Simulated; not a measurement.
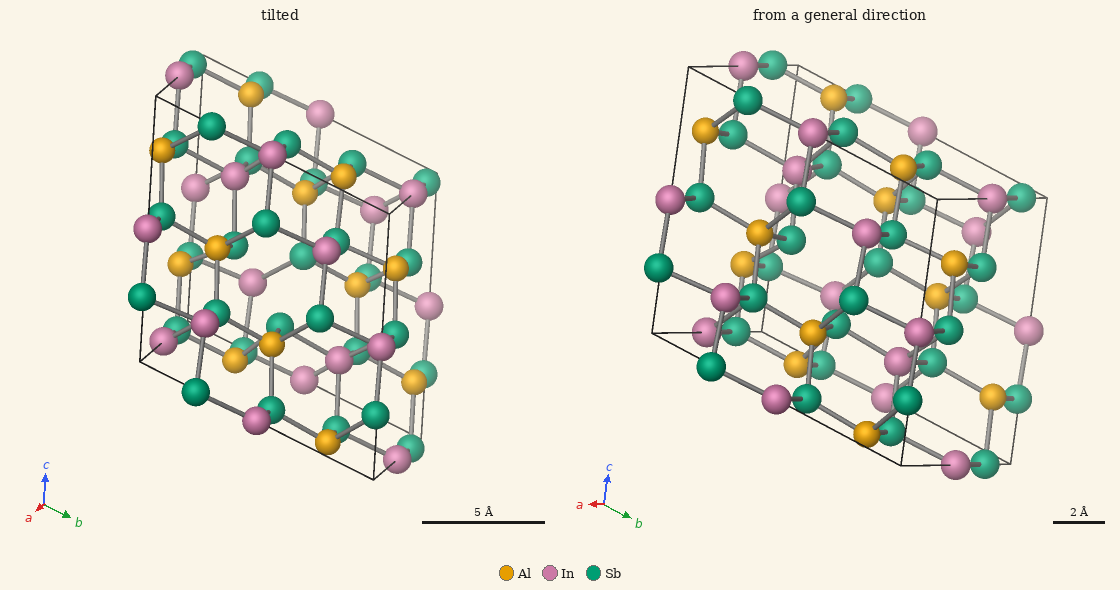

Crystal structure, ball-and-stick style, seen slightly off an axis and from a general direction. The supercell is drawn as a box. The host is AlInSb2, in a cell of 32 sites, and the cell carries a charge of -2.

What defect is present?

An indium vacancy. Around the empty site lie four Sb at about 2.5 Å.

Run with DFT PBE, scalar-relativistic, plane waves, PAW and these settings: a cutoff energy of 420 eV, 2×2×2 k-points, Gaussian smearing of 0.02 eV, collinear spins.

Is there a net moment in the defective cell?

Yes, a net moment of 1.0 μB per cell in this solution.

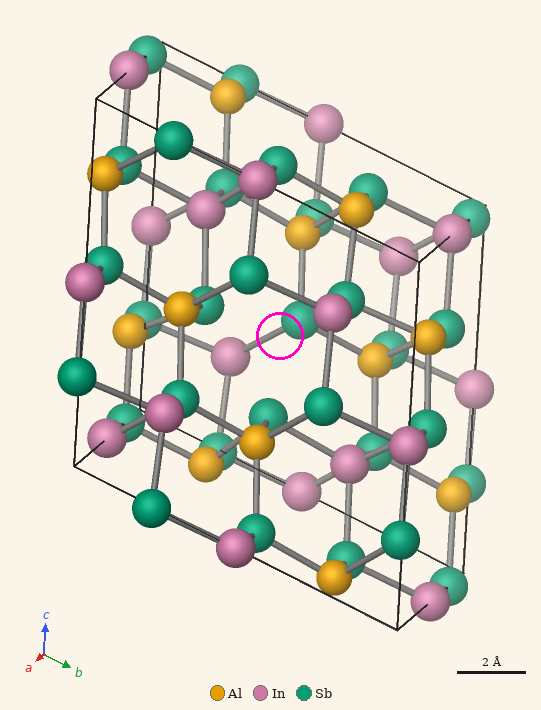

The same cell with a ring at the defect's site.

The atoms were relaxed in the host's cell with DFT PBE, scalar-relativistic, plane waves, PAW.

Cost: the PBE relaxation behind this (31 atoms in its input) needed 79 s on 4 threads of AMD EPYC 9R45 (Zen 5), with a peak memory of 4.6 GiB. The machine was shared with other jobs. The program was a development build.
